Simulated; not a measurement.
# Mo₁₆HS₃₂: single-point calculation (part 2 of 2)

Continued. System: Mo₁₆HS₃₂ (defect cell, 49 atoms in the cell). Method: DFT PBE, scalar-relativistic, plane waves, PAW, spin-polarised; cutoff 420 eV, 1×1×1 k-mesh, Gaussian smearing of 0.05 eV, collinear spins. The structure derives from a Materials Project entry.

**Output, continued**
```
--- Forces (eV/Å), atoms counted from 1 ---
  atom   1  Mo     0.00340056     0.00294429    -0.00131177
  atom   2  Mo     0.00087368     0.00012536     0.00046834
  atom   3  Mo     0.00513144     0.00180662    -0.00100191
  atom   4  Mo    -0.00156506     0.00068084     0.00034339
  atom   5  Mo    -0.00300811     0.00482514    -0.00225302
  atom   6  Mo     0.01064056    -0.00752666    -0.00406656
  atom   7  Mo    -0.00575591     0.00112865    -0.00181040
  atom   8  Mo     0.00000082     0.00068379     0.00058126
  atom   9  Mo    -0.01519726     0.00010018     0.00149471
  atom  10  Mo    -0.00715114     0.01222885     0.00166482
  atom  11  Mo     0.00148587    -0.00676997    -0.00097136
  atom  12  Mo     0.00183095    -0.00132758     0.00160227
  atom  13  Mo     0.00146573    -0.00600499    -0.00121481
  atom  14  Mo     0.01045502     0.00087491    -0.02249051
  atom  15  Mo     0.00998211    -0.01088740    -0.02199294
  atom  16  Mo    -0.00020011     0.00010489     0.00038634
  atom  17  S      0.00247707    -0.00160159     0.00008125
  atom  18  S      0.00212102    -0.00141893     0.00024633
  atom  19  S     -0.00226447     0.00130184    -0.00008324
  atom  20  S     -0.00196368    -0.00100968    -0.00035336
  atom  21  S     -0.00421382    -0.00066799     0.00011912
  atom  22  S     -0.00138886     0.00410626    -0.00010772
  atom  23  S     -0.00021283     0.00213763    -0.00030881
  atom  24  S     -0.00138257    -0.00107614     0.00048853
  atom  25  S     -0.00031368     0.00007551    -0.00025899
  atom  26  S      0.00021973     0.00164393     0.00052580
  atom  27  S      0.00371925     0.00075632     0.00327245
  atom  28  S      0.00127171    -0.00353164     0.00350535
  atom  29  S     -0.00128771    -0.00051826     0.00344058
  atom  30  S      0.00122790    -0.00015247     0.00181232
  atom  31  S     -0.00033644     0.00115427     0.00307861
  atom  32  S     -0.00042511     0.00018334    -0.00008796
  atom  33  S      0.00107919    -0.00036768     0.00034970
  atom  34  S      0.00457618    -0.00873063     0.00129104
  atom  35  S     -0.00377763    -0.00056238     0.00084848
  atom  36  S      0.00074482    -0.00183464     0.00077561
  atom  37  S      0.00201652     0.00052138     0.00066975
  atom  38  S     -0.00048846     0.00031079     0.00030544
  atom  39  S     -0.00039841     0.00012709     0.00038520
  atom  40  S      0.00051296    -0.00026196    -0.00059559
  atom  41  S      0.00152244     0.00062647    -0.00206324
  atom  42  S     -0.00025386     0.00001202    -0.00125674
  atom  43  S      0.00869639     0.00220632     0.00365165
  atom  44  S      0.00126051    -0.00100362     0.00024212
  atom  45  S     -0.02505157     0.01422575     0.00822856
  atom  46  S     -0.00159272     0.00322445     0.00055071
  atom  47  S     -0.00101530     0.00077233     0.00107147
  atom  48  S      0.00035649    -0.00182437    -0.00218332
  atom  49  H      0.00217562    -0.00181036     0.02293306
  max |Σ_I F_I| component: 2.01e-6 eV/Å
--- Band table (eV) ---
  k-point 0 ↑: bands = ["-61.0513", "-61.0388", "-61.0378", "-61.0308", "-61.0279", "-61.0278", "-61.0207", "-61.0177", "-61.0160", "-61.0139", "-61.0128", "-61.0046", "-61.0035", "-60.9890", "-60.9810", "-60.9499", "-35.3534", "-35.3476", "-35.3448", "-35.2847", "-35.2823", "-35.2808", "-35.2797", "-35.2754", "-35.2617", "-35.1848", "-35.1763", "-35.1755", "-35.1685", "-35.1650", "-35.1580", "-35.1542", "-35.1522", "-35.1510", "-35.1444", "-35.1424", "-35.1416", "-35.1379", "-35.1373", "-35.1332",
      "-35.1327", "-35.1247", "-35.1206", "-35.1203", "-35.1156", "-35.1151", "-35.1135", "-35.1085", "-35.1051", "-35.0987", "-35.0892", "-35.0799", "-35.0771", "-35.0670", "-35.0591", "-35.0589", "-35.0251", "-35.0196", "-35.0190", "-35.0168", "-35.0143", "-35.0061", "-34.9713", "-34.9615", "-14.3456", "-13.8483", "-13.4702", "-13.4632", "-13.4483", "-13.4401", "-13.4272", "-13.1302", "-12.8923", "-12.6508", "-12.6458", "-12.6278", "-12.6257", "-12.6185", "-12.5174", "-12.4751",
      "-12.4491", "-12.4448", "-12.4343", "-12.4298", "-12.4194", "-12.4054", "-12.3799", "-12.2819", "-12.2431", "-12.2320", "-12.2182", "-12.2160", "-12.2040", "-12.2005", "-12.1893", "-12.1845", "-6.7807", "-5.9432", "-5.9405", "-5.8855", "-5.7042", "-5.3281", "-5.2914", "-5.2873", "-5.2748", "-5.2741", "-5.2425", "-5.1854", "-5.1757", "-5.1707", "-5.1542", "-5.1516", "-5.1256", "-5.0992", "-5.0957", "-5.0895", "-5.0743", "-5.0394", "-4.9910", "-4.9660",
      "-4.9583", "-4.6812", "-4.2646", "-4.2396", "-4.1719", "-4.0156", "-4.0019", "-3.9950", "-3.9818", "-3.9652", "-3.9282", "-3.8177", "-3.8065", "-3.7949", "-3.7893", "-3.7840", "-3.7733", "-3.7715", "-3.7537", "-3.7475", "-3.7421", "-3.7304", "-3.4907", "-3.4719", "-3.4137", "-3.4123", "-3.4117", "-3.3861", "-3.3473", "-3.3412", "-3.3401", "-3.1746", "-3.1303", "-3.1033", "-3.0949", "-3.0684", "-3.0435", "-2.7985", "-2.7818", "-2.7125",
      "-2.6853", "-2.6780", "-2.6690", "-2.6583", "-2.6537", "-2.5944", "-2.0891", "-2.0757", "-2.0125", "-1.9994", "-1.9899", "-1.9867", "-1.9662", "-1.9660", "-1.9358", "-1.9214", "-1.8522", "-1.8373", "-1.8300", "-1.8179", "-1.8058", "-1.7037", "-1.6847", "-1.6358", "-1.5466", "-1.5248", "-1.5231", "-1.5064", "-1.5059", "-1.2224", "-1.1856", "-1.1644", "-0.9559", "-0.9110", "-0.9046", "-0.9009", "-0.8966", "-0.8798", "-0.8359", "-0.8062",
      "-0.8032", "-0.7584", "-0.7130", "-0.7058", "-0.7047", "-0.6978", "-0.6607", "-0.2206", "0.6982", "1.8691", "1.8935", "1.9674", "1.9701", "1.9784", "1.9817", "1.9856", "1.9900", "1.9938", "1.9992", "2.0018", "2.0425", "2.0492", "2.0560", "2.1012", "2.1263", "2.1495", "2.1616", "2.1742", "2.1775", "2.3709", "2.5446", "2.5492", "2.5647", "2.5699", "2.5734", "2.6094", "2.6140", "2.6248", "2.6290", "2.6333",
      "2.6846", "2.6919", "2.7018", "2.7072", "2.7377", "2.7494", "2.7860", "2.7933", "2.8613", "2.9057", "2.9106", "2.9185", "2.9210", "2.9305", "3.4378", "3.5242", "3.5815", "3.5859", "3.5860"]
  k-point 0 ↓: bands = ["-61.0474", "-61.0373", "-61.0320", "-61.0275", "-61.0251", "-61.0234", "-61.0151", "-61.0138", "-61.0132", "-61.0096", "-61.0080", "-61.0014", "-60.9947", "-60.9839", "-60.9760", "-60.6303", "-35.3511", "-35.3395", "-35.3361", "-35.2809", "-35.2790", "-35.2777", "-35.2758", "-35.2479", "-35.2365", "-35.1769", "-35.1729", "-35.1703", "-35.1661", "-35.1546", "-35.1539", "-35.1495", "-35.1469", "-35.1432", "-35.1398", "-35.1383", "-35.1382", "-35.1354", "-35.1311", "-35.1196",
      "-35.1136", "-35.1110", "-35.1089", "-35.1085", "-35.1035", "-35.1017", "-35.0993", "-35.0979", "-35.0911", "-35.0861", "-35.0844", "-35.0719", "-35.0559", "-35.0495", "-35.0440", "-35.0197", "-35.0172", "-35.0146", "-35.0057", "-34.9868", "-34.9859", "-34.8508", "-34.7303", "-34.5851", "-14.3244", "-13.7900", "-13.4661", "-13.4598", "-13.4476", "-13.4340", "-13.4180", "-13.1117", "-12.8821", "-12.6473", "-12.6421", "-12.6265", "-12.6184", "-12.6132", "-12.5090", "-12.4720",
      "-12.4456", "-12.4410", "-12.4324", "-12.4283", "-12.4171", "-12.3994", "-12.3712", "-12.2753", "-12.2414", "-12.2270", "-12.2163", "-12.2122", "-12.2020", "-12.1974", "-12.1852", "-12.1748", "-6.5844", "-5.9355", "-5.9321", "-5.8730", "-5.6834", "-5.3184", "-5.2828", "-5.2794", "-5.2701", "-5.2670", "-5.2288", "-5.1813", "-5.1698", "-5.1640", "-5.1425", "-5.1328", "-5.1110", "-5.0959", "-5.0914", "-5.0847", "-5.0534", "-5.0277", "-4.9805", "-4.9523",
      "-4.9482", "-4.6533", "-4.2547", "-4.2270", "-4.1591", "-4.0031", "-3.9976", "-3.9891", "-3.9737", "-3.9534", "-3.9108", "-3.8070", "-3.7986", "-3.7910", "-3.7850", "-3.7698", "-3.7633", "-3.7583", "-3.7489", "-3.7409", "-3.7315", "-3.7190", "-3.4825", "-3.4590", "-3.4086", "-3.4042", "-3.4033", "-3.3707", "-3.3378", "-3.3330", "-3.3240", "-3.1491", "-3.1239", "-3.0975", "-3.0905", "-3.0469", "-3.0323", "-2.7805", "-2.7700", "-2.6902",
      "-2.6783", "-2.6725", "-2.6621", "-2.6410", "-2.6365", "-2.5424", "-2.0709", "-2.0678", "-2.0049", "-1.9822", "-1.9801", "-1.9782", "-1.9614", "-1.9496", "-1.9187", "-1.9148", "-1.8463", "-1.8293", "-1.8234", "-1.8122", "-1.7946", "-1.6938", "-1.6726", "-1.6120", "-1.5330", "-1.5192", "-1.5172", "-1.5023", "-1.4991", "-1.2074", "-1.1775", "-1.1595", "-0.9365", "-0.8977", "-0.8974", "-0.8889", "-0.8865", "-0.8575", "-0.8275", "-0.7906",
      "-0.7774", "-0.7232", "-0.7081", "-0.6955", "-0.6849", "-0.6527", "-0.6278", "-0.1991", "1.1584", "1.9059", "1.9457", "1.9781", "1.9790", "1.9844", "1.9890", "1.9921", "1.9976", "2.0088", "2.0127", "2.0451", "2.0600", "2.0719", "2.0891", "2.1302", "2.1444", "2.1632", "2.1739", "2.1808", "2.1977", "2.4299", "2.5581", "2.5732", "2.5766", "2.5829", "2.5970", "2.6172", "2.6223", "2.6355", "2.6485", "2.6670",
      "2.6948", "2.7040", "2.7171", "2.7288", "2.7568", "2.7717", "2.7944", "2.8089", "2.8949", "2.9135", "2.9189", "2.9255", "2.9306", "2.9597", "3.4792", "3.5351", "3.5856", "3.5911", "3.6028"]
--- Löwdin populations: 49 sites ---
  site symbol       q [e]    m [muB]
     0     Mo     13.6647     0.0167
     1     Mo     13.6637    -0.0014
     2     Mo     13.6634     0.0008
     3     Mo     13.6633     0.0115
     4     Mo     13.6647    -0.0164
     5     Mo     13.6752     0.5252
     6     Mo     13.6647    -0.0164
     7     Mo     13.6637     0.0014
     8     Mo     13.6667     0.0074
     9     Mo     13.6667     0.0074
    10     Mo     13.6647     0.0166
    11     Mo     13.6683     0.0023
    12     Mo     13.6634     0.0008
    13     Mo     13.6825     0.0327
    14     Mo     13.6825     0.0327
    15     Mo     13.6637     0.0014
    16      S      6.0668     0.0011
    17      S      6.0668     0.0011
    18      S      6.0658     0.0032
    19      S      6.0669    -0.0014
    20      S      6.0633     0.0108
    21      S      6.0633     0.0108
    22      S      6.0668    -0.0014
    23      S      6.0640     0.0002
    24      S      6.0685    -0.0003
    25      S      6.0641     0.0002
    26      S      6.0624     0.0024
    27      S      6.0624     0.0024
    28      S      6.0661     0.0152
    29      S      6.0637    -0.0047
    30      S      6.0660     0.0152
    31      S      6.0670     0.0012
    32      S      6.0675    -0.0001
    33      S      6.0747    -0.0013
    34      S      6.0764     0.0168
    35      S      6.0775     0.0171
    36      S      6.0775     0.0171
    37      S      6.0669    -0.0010
    38      S      6.0669    -0.0010
    39      S      6.0641    -0.0010
    40      S      6.0646     0.0089
    41      S      6.0682     0.0008
    42      S      6.0748    -0.0013
    43      S      6.0675    -0.0001
    44      S      5.9813     0.0668
    45      S      6.0763     0.0168
    46      S      6.0652    -0.0010
    47      S      6.0646     0.0089
    48      H      0.9072     0.1334
  spilling = 0.007993 (of n_electrons = 417.000000)
--- Bader charges: 49 sites ---
  site symbol  charge [e]  shift [e]    m [muB]
     0     Mo      1.2364     0.0020     0.0162
     1     Mo      1.2373     0.0019    -0.0015
     2     Mo      1.2386     0.0019     0.0014
     3     Mo      1.2382     0.0019     0.0114
     4     Mo      1.2366     0.0019    -0.0122
     5     Mo      1.1749     0.0017     0.5021
     6     Mo      1.2366     0.0019    -0.0122
     7     Mo      1.2361     0.0019     0.0019
     8     Mo      1.2332     0.0019     0.0071
     9     Mo      1.2332     0.0019     0.0071
    10     Mo      1.2364     0.0020     0.0161
    11     Mo      1.2316     0.0019     0.0021
    12     Mo      1.2386     0.0019     0.0014
    13     Mo      1.2089     0.0018     0.0300
    14     Mo      1.2089     0.0018     0.0301
    15     Mo      1.2360     0.0019     0.0019
    16      S     -0.6185     0.0010     0.0012
    17      S     -0.6186     0.0010     0.0012
    18      S     -0.6188     0.0010     0.0027
    19      S     -0.6194     0.0010    -0.0001
    20      S     -0.6154     0.0010     0.0148
    21      S     -0.6154     0.0010     0.0148
    22      S     -0.6194     0.0010    -0.0001
    23      S     -0.6180     0.0010     0.0004
    24      S     -0.6201     0.0010     0.0011
    25      S     -0.6181     0.0010     0.0004
    26      S     -0.6132     0.0010     0.0023
    27      S     -0.6132     0.0010     0.0023
    28      S     -0.6185     0.0010     0.0111
    29      S     -0.6405     0.0010     0.0059
    30      S     -0.6185     0.0010     0.0111
    31      S     -0.6194     0.0010     0.0008
    32      S     -0.6203     0.0010     0.0004
    33      S     -0.6319     0.0010     0.0052
    34      S     -0.6279     0.0010     0.0155
    35      S     -0.6339     0.0010     0.0199
    36      S     -0.6339     0.0010     0.0200
    37      S     -0.6192     0.0010     0.0004
    38      S     -0.6191     0.0010     0.0004
    39      S     -0.6179     0.0010    -0.0003
    40      S     -0.6179     0.0010     0.0077
    41      S     -0.6204     0.0010     0.0005
    42      S     -0.6319     0.0010     0.0052
    43      S     -0.6203     0.0010     0.0004
    44      S     -0.4278     0.0040     0.1067
    45      S     -0.6278     0.0010     0.0155
    46      S     -0.6188     0.0010    -0.0005
    47      S     -0.6179     0.0010     0.0077
    48      H      0.0305     0.0044     0.1224
  estimated error of the sums over rays = 4.0e-4 e
```

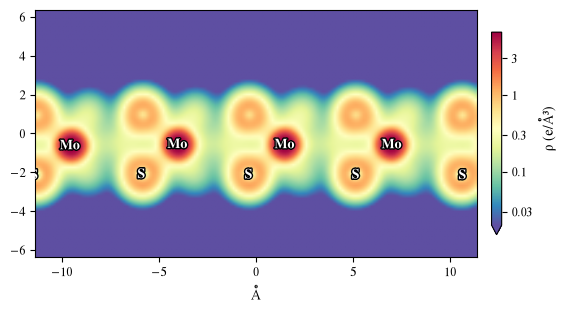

Figure 1. Valence pseudo-density on the (11̄0) plane of the calculation cell, a cut from vacuum to vacuum. Atoms in the plane: Mo and S. Mo–S (2.41 Å): ρ is about 0.6 e/Å³ halfway. The density dies away to nearly zero in the vacuum. The plotted fields are those of the smooth pseudo-waves, so they aren't physical inside the PAW spheres.

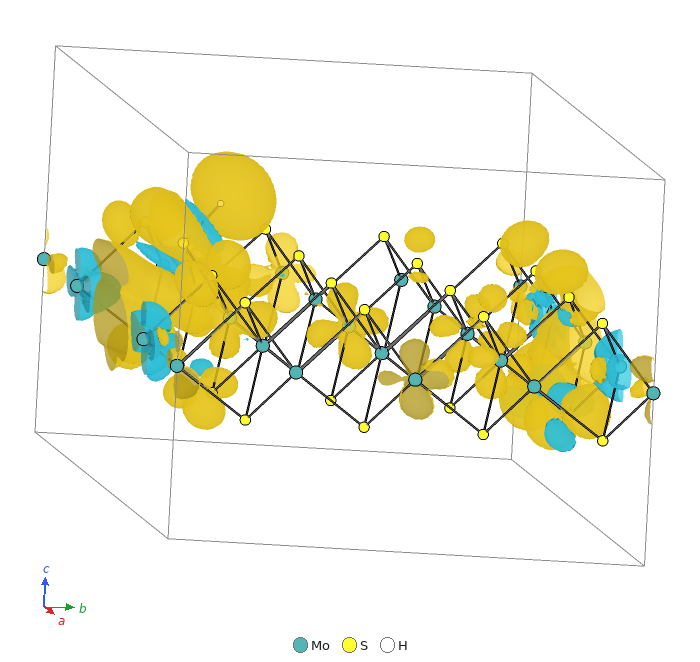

Figure 2. Isosurfaces of the magnetisation density (up minus down) at +0.003 (yellow) and −0.003 e/Å³ (cyan), seen slightly off an axis. Sticks mark near contacts. The largest spin moments sit on Mo: +0.4 μB in one cell of 49 atoms. The cell of the calculation (49 atoms) carries 1.0 μB net.

A run of the calculation behind this (49 atoms in its input) needed 3.5 min of wall time on 4 threads of Arm Neoverse V1, with a peak memory of 3.7 GiB. Command: `dft run input.yaml --threads 4 --pin off --max-ram 10240MiB --backend cpu --events-out ev --progress --plain --runs-dir out`. The host was shared with other jobs. The program was a development build.
